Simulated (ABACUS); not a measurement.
Geometry relaxation, with input and output: Rh (part 2 of 2)

Rh (Fm-3m, 1 atom in the cell); Kohn-Sham DFT of a periodic cell, TM, SG15 ONCV 1.2 PBE, no spin polarisation (ABACUS 3.10.1); cutoff 1401.39 eV, 8×8×8 k-mesh, fermi-dirac of 0.05 eV. The structure derives from an entry of the Crystallography Open Database.

Geometry of the input (Å; fractional positions):
```
0.0000  1.8979  1.8979
1.8979  0.0000  1.8979
1.8979  1.8979  0.0000
Rh 0.0000  0.0000  0.0000
```

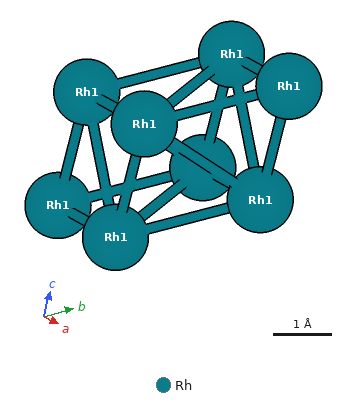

Figure 1. The geometry at step 1 of the log (ball-and-stick view of the cell of the calculation, seen slightly off an axis; atoms are numbered from 1 in the order of the input).

**Log, continued**
```
 Density error is 2.81792409755e-06
                          Error Threshold = 2.12407947791e-07
----------------------------------------------------------
     Energy           Rydberg                 eV
----------------------------------------------------------
 E_KohnSham     -216.8783954779      -2950.7819515975
 E_Harris       -216.8630277918      -2950.5728635005
 E_Fermi        1.7252190032         23.4728087410
----------------------------------------------------------

 PW ALGORITHM --------------- ION=   1  ELEC=   6--------------------------------

 Density error is 2.78698519183e-09
                          Error Threshold = 1.65760241033e-08
----------------------------------------------------------
     Energy           Rydberg                 eV
----------------------------------------------------------
 E_KohnSham     -216.8783962231      -2950.7819617353
 E_KS(sigma->0) -216.8778653911      -2950.7747393966
 E_Harris       -216.8787731425      -2950.7870899867
 E_band         -5.0763501870        -69.0672875866
 E_one_elec     -44.3488882978       -603.3975808163
 E_Hartree      33.9552122745        461.9843637325
 E_xc           -21.7553850517       -295.9971988878
 E_Ewald        -184.7282734841      -2513.3571010863
 E_entropy(-TS) -0.0010616638        -0.0144446775
 E_descf        0.0000000000         0.0000000000
 E_exx          0.0000000000         0.0000000000
 E_Fermi        1.7256786289         23.4790622696
----------------------------------------------------------

 charge density convergence is achieved
 final etot is -2950.7819617 eV
 EFERMI = 23.47906227 eV

 STATE ENERGY(eV) AND OCCUPATIONS    NSPIN == 1
[... levels at 8 further k points ...]

------------------------------------------------------------------------------------------
 TOTAL-FORCE (eV/Angstrom)
------------------------------------------------------------------------------------------
                       Rh1         0.0000000000         0.0000000000         0.0000000000
------------------------------------------------------------------------------------------

----------------------------------------------------------------
 TOTAL-STRESS (KBAR)
----------------------------------------------------------------
        -6.0835655535         0.0000000000         0.0000000000
         0.0000000000        -6.0835655535        -0.0000000000
        -0.0000000000        -0.0000000000        -6.0835655535
----------------------------------------------------------------
 TOTAL-PRESSURE: -6.083566 KBAR

 Largest gradient in force is 0.000000 eV/A.
 Threshold is 0.010000 eV/A.

 Largest gradient in stress is 6.083566 kbar.
 Threshold is 0.500000 kbar.

 Relaxation is not converged yet!
DIRECT COORDINATES
    atom                   x                   y                   z     mag                  vx                  vy                  vz
taud_Rh1            0.0000000000        0.0000000000        0.0000000000  0.0000        0.0000000000        0.0000000000        0.0000000000

                          Volume (Bohr^3) = 91.543207
                             Volume (A^3) = 13.565288

 Lattice vectors: (Cartesian coordinate: in unit of a_0)
            -0.000000           +1.892924           +1.892924
            +1.892924           +0.000000           +1.892924
            +1.892924           +1.892924           -0.000000
 Reciprocal vectors: (Cartesian coordinate: in unit of 2 pi/a_0)
            -0.264142           +0.264142           +0.264142
            +0.264142           -0.264142           +0.264142
            +0.264142           +0.264142           -0.264142

 -------------------------------------------
 STEP OF RELAXATION : 2
 -------------------------------------------

[... set-up of the moved cell ...]

 PW ALGORITHM --------------- ION=   2  ELEC=   1--------------------------------
 Notice: Threshold on eigenvalues was too large.
 hsover_error=0.170000 > DRHO=0.000002
 Origin diag ethr = 0.010000
 New diag ethr = 0.000000

 Density error is 0.000000384914
                          Error Threshold = 0.000000011511
----------------------------------------------------------
     Energy           Rydberg                 eV
----------------------------------------------------------
 E_KohnSham     -216.8783538476      -2950.7813851871
 E_Harris       -216.8812042455      -2950.8201668403
 E_Fermi        1.7429665382         23.7142763430
----------------------------------------------------------

[... 2 further cycles ...]
 PW ALGORITHM --------------- ION=   2  ELEC=   4--------------------------------

 Density error is 0.000000003221
                          Error Threshold = 0.000000000238
----------------------------------------------------------
     Energy           Rydberg                 eV
----------------------------------------------------------
 E_KohnSham     -216.8783715056      -2950.7816254366
 E_KS(sigma->0) -216.8778482677      -2950.7745064202
 E_Harris       -216.8780000951      -2950.7765721378
 E_band         -4.8213800869        -65.5982414060
 E_one_elec     -43.6371628265       -593.7140589946
 E_Hartree      33.7331210286        458.9626573129
 E_xc           -21.7642863675       -296.1183075019
 E_Ewald        -185.2089968644      -2519.8976782202
 E_entropy(-TS) -0.0010464757        -0.0142380329
 E_descf        0.0000000000         0.0000000000
 E_exx          0.0000000000         0.0000000000
 E_Fermi        1.7427872276         23.7118366975
----------------------------------------------------------

 charge density convergence is achieved
 final etot is -2950.78162543659 eV
 EFERMI = 23.71183669754 eV

 STATE ENERGY(eV) AND OCCUPATIONS    NSPIN == 1
[... levels at 8 further k points ...]

------------------------------------------------------------------------------------------
 TOTAL-FORCE (eV/Angstrom)
------------------------------------------------------------------------------------------
                       Rh1         0.0000000000         0.0000000000         0.0000000000
------------------------------------------------------------------------------------------

----------------------------------------------------------------
 TOTAL-STRESS (KBAR)
----------------------------------------------------------------
        16.9001460477         0.0000000000        -0.0000000000
         0.0000000000        16.9001460477         0.0000000000
         0.0000000000         0.0000000000        16.9001460477
----------------------------------------------------------------
 TOTAL-PRESSURE: 16.900146 KBAR

 Largest gradient in force is 0.000000 eV/A.
 Threshold is 0.010000 eV/A.

 Largest gradient in stress is 16.900146 kbar.
 Threshold is 0.500000 kbar.

 Relaxation is not converged yet!
DIRECT COORDINATES
    atom                   x                   y                   z     mag                  vx                  vy                  vz
taud_Rh1            0.0000000000        0.0000000000        0.0000000000  0.0000        0.0000000000        0.0000000000        0.0000000000

                          Volume (Bohr^3) = 92.057923
                             Volume (A^3) = 13.641560

 Lattice vectors: (Cartesian coordinate: in unit of a_0)
            -0.000000           +1.896465           +1.896465
            +1.896465           +0.000000           +1.896465
            +1.896465           +1.896465           -0.000000
 Reciprocal vectors: (Cartesian coordinate: in unit of 2 pi/a_0)
            -0.263648           +0.263648           +0.263648
            +0.263648           -0.263648           +0.263648
            +0.263648           +0.263648           -0.263648

 -------------------------------------------
 STEP OF RELAXATION : 3
 -------------------------------------------

[... set-up of the moved cell ...]

 PW ALGORITHM --------------- ION=   3  ELEC=   1--------------------------------
 Notice: Threshold on eigenvalues was too large.
 hsover_error=0.170000 > DRHO=0.000003
 Origin diag ethr = 0.010000
 New diag ethr = 0.000000

 Density error is 0.000002753532
                          Error Threshold = 0.000000018624
----------------------------------------------------------
     Energy           Rydberg                 eV
----------------------------------------------------------
 E_KohnSham     -216.8783904293      -2950.7818829076
 E_Harris       -216.8660210617      -2950.6135890266
 E_Fermi        1.7300445942         23.5384642748
----------------------------------------------------------

[... 2 further cycles ...]
 PW ALGORITHM --------------- ION=   3  ELEC=   4--------------------------------

 Density error is 0.000000000972
                          Error Threshold = 0.000000000408
----------------------------------------------------------
     Energy           Rydberg                 eV
----------------------------------------------------------
 E_KohnSham     -216.8784003577      -2950.7820179895
 E_KS(sigma->0) -216.8778717131      -2950.7748254107
 E_Harris       -216.8784712252      -2950.7829821924
 E_band         -5.0051483080        -68.0985363241
 E_one_elec     -44.1492107221       -600.6808280237
 E_Hartree      33.8929515932        461.1372637055
 E_xc           -21.7579132536       -296.0315968381
 E_Ewald        -184.8631706860      -2515.1924716757
 E_entropy(-TS) -0.0010572892        -0.0143851575
 E_descf        0.0000000000         0.0000000000
 E_exx          0.0000000000         0.0000000000
 E_Fermi        1.7304685635         23.5442326734
----------------------------------------------------------

 charge density convergence is achieved
 final etot is -2950.78201798947 eV
 EFERMI = 23.54423267340 eV

 STATE ENERGY(eV) AND OCCUPATIONS    NSPIN == 1
 1/8 kpoint (Cartesian) = 0.00000 0.00000 0.00000 (1639 pws)
       1     -55.589062       0.003906
       2     -23.069736       0.003906
       3     -23.069736       0.003906
       4     -23.069736       0.003906
       5      15.617496       0.003906
       6      20.435342       0.003906
       7      20.435342       0.003906
       8      20.435342       0.003906
       9      22.492759       0.003906
      10      22.492759       0.003906
      11      39.582604       0.000000
      12      45.138512       0.000000
      13      45.138512       0.000000

 2/8 kpoint (Cartesian) = 0.03296 0.03296 0.03296 (1612 pws)
       1     -55.572469       0.031250
       2     -23.180630       0.031250
       3     -23.084836       0.031250
       4     -23.084836       0.031250
       5      16.215822       0.031250
       6      20.198123       0.031250
       7      20.651899       0.031250
       8      20.651899       0.031250
       9      22.393822       0.031250
      10      22.393822       0.031250
      11      40.377787       0.000000
      12      42.436721       0.000000
      13      45.998326       0.000000

 3/8 kpoint (Cartesian) = 0.06591 0.06591 0.06591 (1636 pws)
       1     -55.532233       0.031250
       2     -23.443999       0.031250
       3     -23.121108       0.031250
       4     -23.121108       0.031250
       5      17.374219       0.031250
       6      20.314634       0.031250
       7      20.784804       0.031250
       8      20.784804       0.031250
       9      22.674281       0.031250
      10      22.674281       0.031250
      11      38.622781       0.000000
      12      41.104272       0.000000
      13      47.973312       0.000000

 4/8 kpoint (Cartesian) = 0.09887 0.09887 0.09887 (1634 pws)
       1     -55.491746       0.031250
       2     -23.701562       0.031250
       3     -23.157127       0.031250
       4     -23.157127       0.031250
       5      17.510349       0.031250
       6      20.487897       0.031250
       7      20.487897       0.031250
       8      22.419034       0.031250
       9      23.597523       0.008006
      10      23.597523       0.008006
      11      34.669869       0.000000
      12      39.734474       0.000000
      13      46.439369       0.000000

 5/8 kpoint (Cartesian) = 0.13182 0.13182 0.13182 (1622 pws)
       1     -55.474902       0.015625
       2     -23.806641       0.015625
       3     -23.171974       0.015625
       4     -23.171974       0.015625
       5      17.377921       0.015625
       6      20.325616       0.015625
       7      20.325616       0.015625
       8      24.097977       0.000000
       9      24.097977       0.000000
      10      24.229959       0.000000
      11      32.278457       0.000000
      12      39.023091       0.000000
      13      45.131877       0.000000

 6/8 kpoint (Cartesian) = 0.00000 0.00000 0.06591 (1623 pws)
       1     -55.566950       0.023438
       2     -23.177106       0.023438
       3     -23.109891       0.023438
       4     -23.109891       0.023438
       5      16.416855       0.023438
       6      19.908920       0.023438
       7      20.866418       0.023438
       8      20.866418       0.023438
       9      21.954636       0.023437
      10      22.699009       0.023437
      11      40.732209       0.000000
      12      43.222955       0.000000
      13      45.007998       0.000000

[... levels at 2 further k points ...]

------------------------------------------------------------------------------------------
 TOTAL-FORCE (eV/Angstrom)
------------------------------------------------------------------------------------------
                       Rh1         0.0000000000         0.0000000000         0.0000000000
------------------------------------------------------------------------------------------

----------------------------------------------------------------
 TOTAL-STRESS (KBAR)
----------------------------------------------------------------
        -0.0030886616        -0.0000000000        -0.0000000000
         0.0000000000        -0.0030886616        -0.0000000000
         0.0000000000        -0.0000000000        -0.0030886616
----------------------------------------------------------------
 TOTAL-PRESSURE: -0.003089 KBAR

 Largest gradient in force is 0.000000 eV/A.
 Threshold is 0.010000 eV/A.

 Largest gradient in stress is 0.003089 kbar.
 Threshold is 0.500000 kbar.

 Relaxation is converged!

 --------------------------------------------
 !FINAL_ETOT_IS -2950.7820179894742978 eV
 --------------------------------------------
```

**Trajectory as extended XYZ (Å, eV, eV/Å), 3 frames, from step=0 to step=2**
```
1
Lattice="0.0000 1.8979 1.8979 1.8979 0.0000 1.8979 1.8979 1.8979 0.0000" Properties=species:S:1:pos:R:3:forces:R:3 step=0 energy=-2950.78196 pressure_GPa=-0.61
Rh    0.0000    0.0000    0.0000    0.0000   0.0000   0.0000
1
Lattice="-0.0000 1.8929 1.8929 1.8929 0.0000 1.8929 1.8929 1.8929 -0.0000" Properties=species:S:1:pos:R:3:forces:R:3 step=1 energy=-2950.78163 pressure_GPa=1.69
Rh    0.0000    0.0000    0.0000    0.0000   0.0000   0.0000
1
Lattice="-0.0000 1.8965 1.8965 1.8965 0.0000 1.8965 1.8965 1.8965 -0.0000" Properties=species:S:1:pos:R:3:forces:R:3 step=2 energy=-2950.78202 pressure_GPa=-0.00
Rh    0.0000    0.0000    0.0000    0.0000   0.0000   0.0000
```

**Key numbers**

```tsv
quantity	value
outcome	converged
space group (tolerance 0.01 Å)	Fm-3m (225)
electrons treated	17
free energy	−2950.7820 eV
Fermi energy	23.544 eV
gap on the k-point mesh	none (metallic)
pressure	0.00 GPa
final volume	13.64 Å³
largest force (length of the vector) at the end	under 0.001 eV/Å
final cell	a = 2.682 Å, b = 2.682 Å, c = 2.682 Å, α = 60.00°, β = 60.00°, γ = 60.00°
```

Hardware used: 4 MPI ranks of Intel Xeon Platinum 8488C (Sapphire Rapids). The host was shared with other jobs.
